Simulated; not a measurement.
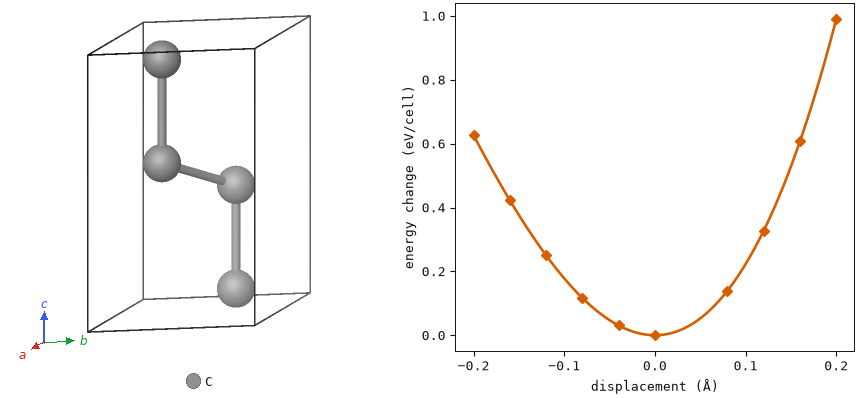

Plotted: energy change against displacement for C, space group P6_3/mmc (No. 194). The cell is drawn beside the plot.

Starting cell:
```xyz
4
Lattice="2.5032 0.0000 0.0000 -1.2516 2.1678 0.0000 0.0000 0.0000 4.1689" Properties=species:S:1:pos:R:3 pbc="T T T"
C     0.0000    1.4452    0.2615
C     1.2516    0.7226    2.3460
C     0.0000    1.4452    1.8229
C     1.2516    0.7226    3.9074
```

Method: one atom of a crystal moved along a line, all else fixed, by plane-wave density functional theory with PAW datasets, free energies less that of the undisturbed cell, pressure positive in compression; scalar-relativistic. Level: r2SCAN, no spin polarisation.

```csv
setting,value
wave cutoff,500 eV
k mesh,12×12×6
occupations,Gaussian
smearing width,0.05 eV
k shift,"(0, 0, 0) (mesh steps)"
start,relaxed
moved atom,1
direction,"(-0.8143, -0.4702, -0.3403) (Cartesian unit vector)"
```

From this curve and the settings, what does the calculation give for the force along the direction (sum over moved atoms), pressure and gap on the k mesh at the same points?

The force along the direction (sum over moved atoms) falls from 5.4 eV/Å at displacement −0.20 Å to −10.9 eV/Å at 0.20 Å, and changes sign near 0.00 Å. The pressure goes from 4.9 GPa at displacement −0.20 Å to 10.8 GPa at 0.20 Å, not monotonically, with a low of 0.0 GPa at 0.00 Å. The gap on the k mesh stays open and runs from 0.745 eV at displacement −0.20 Å to 2.366 eV at 0.20 Å, with its largest value, 3.596 eV, at 0.00 Å.

| displacement (Å) | force along the direction (sum over moved atoms) (eV/Å) | pressure (GPa) | gap on the k mesh (eV) |
| --- | --- | --- | --- |
| −0.20 | 5.4 | 4.9 | 0.745 |
| −0.16 | 4.7 | 3.3 | 1.384 |
| −0.12 | 3.9 | 1.9 | 2.009 |
| −0.08 | 2.8 | 0.8 | 2.599 |
| −0.04 | 1.5 | 0.2 | 3.138 |
| 0.00 | 0.0 | 0.0 | 3.596 |
| 0.08 | −3.6 | 1.6 | 3.335 |
| 0.12 | −5.8 | 3.6 | 3.139 |
| 0.16 | −8.2 | 6.6 | 2.896 |
| 0.20 | −10.9 | 10.8 | 2.366 |

Cost: 10 of the runs behind this (r2SCAN single point; inputs of 4 atoms) took 4.5 to 24 s of wall time each (median 16 s), on one thread of Arm Neoverse V1. Launch command: `dft run input.yaml --threads 1 --pin off --max-ram 2560MiB --backend cpu --events-out ev --progress --plain --runs-dir out`. The hosts were shared, and the program was a development build.
